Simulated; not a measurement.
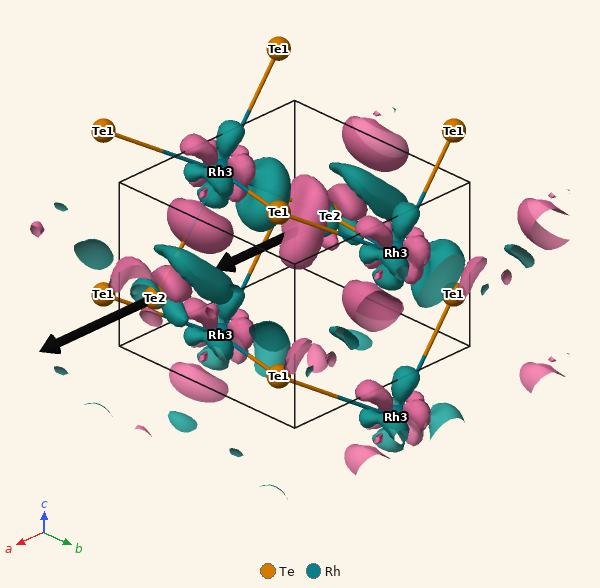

Te2Rh. Te2 was moved by 0.15 Å along [1 0 0] in the axes of the cell drawn (arrow, not to scale). Change of the density less the rigid motion of the neutral atom's own density: teal surfaces at +0.008 and pink ones at −0.008 e/Å³, in the cell of the calculation (origin moved) seen along [111].

Space group P-3m1; the calculation finds a residual pressure of about 4 GPa at this fixed cell. Not relaxed before the move (largest force component 0.3 eV/Å).

Computed with an electronic-structure code, DFT PBE, scalar-relativistic, plane waves, PAW.

In a PAW calculation such maps are meaningful between the atoms, not at the nuclei.

```
CELL_PARAMETERS angstrom
3.92000 0.00000 0.00000
-1.96000 3.39482 0.00000
0.00000 0.00000 5.41000
ATOMIC_POSITIONS crystal
Te 0.33333 0.66667 0.25000
Te 0.70493 0.33333 0.75000
Rh 0.00000 0.00000 0.00000
```

> Describe the electronic response.

About 0.09 e is rearranged in the cell. Outside the cores the largest gain, 0.03 e/Å³, lies 1.2 Å from a rhodium nucleus and 1.4 Å from a tellurium one, and the largest loss, 0.03 e/Å³, lies 1.2 Å from a rhodium nucleus and 1.6 Å from a tellurium one.

> What restoring force does the calculation give for this move?

The force on it changes by 0.90 eV/Å along the move, against it: a stiffness of about 6 eV/Å² for this sublattice shift.

Run times: 56 s (moved atom) and 24 s (base cell), on 1 thread of Arm Neoverse V2, with other jobs on the host.
